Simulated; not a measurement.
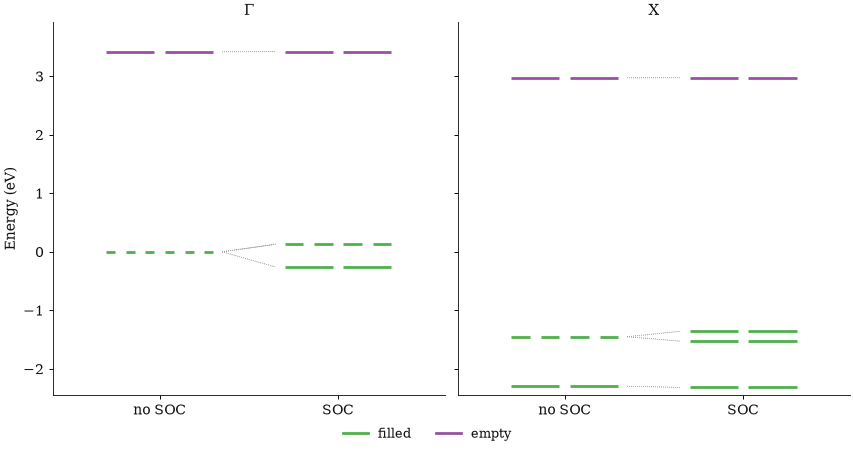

Levels at Γ and X, each bar one state with spin counted. Zero is the valence top without spin-orbit coupling, and the two sets are aligned on the mean of the six top valence states at Γ.

System: antifluorite-type Li₂Se, space group Fm-3m, 3 atoms in the primitive cell, relaxed with r2SCAN; cubic a = 5.987 Å. Run without spin-orbit coupling: PBE, built-in PAW set, 8×8×8 k mesh, 420 eV cutoff, Fermi-Dirac smearing of 0.02 eV. Run with it: PBE, built-in PAW set, 8×8×8 k mesh, 420 eV cutoff, fixed occupations. Neither carries moments.

How does spin-orbit coupling split the valence top at Γ?

The threefold valence top at Γ (six states with spin) splits into a fourfold level on top and a twofold one 0.39 eV below it, the split-off level.

What happens to the direct gaps?

The vertical gap goes from 3.42 to 3.29 eV at Γ and from 4.42 to 4.33 eV at X. A third of the splitting is 0.13 eV, which accounts for the change at Γ: the fourfold level rises by about that much.

And the smallest gap over all k points computed?

It narrows from 2.97 eV (valence top at Γ, conduction bottom at X) to 2.85 eV.

LDA, GGA and most meta-GGA functionals understate gaps.

Cost: of two timed runs behind this (inputs of 3 atoms), the shorter needed 0.63 s of wall time and the longer 6.4 s, on 2 to 4 threads of Arm Neoverse V1 or Arm Neoverse V2. Among them: PBE single point, 0.63 s on 4 threads. The hosts were shared, so the times are rough. The program was a development build.
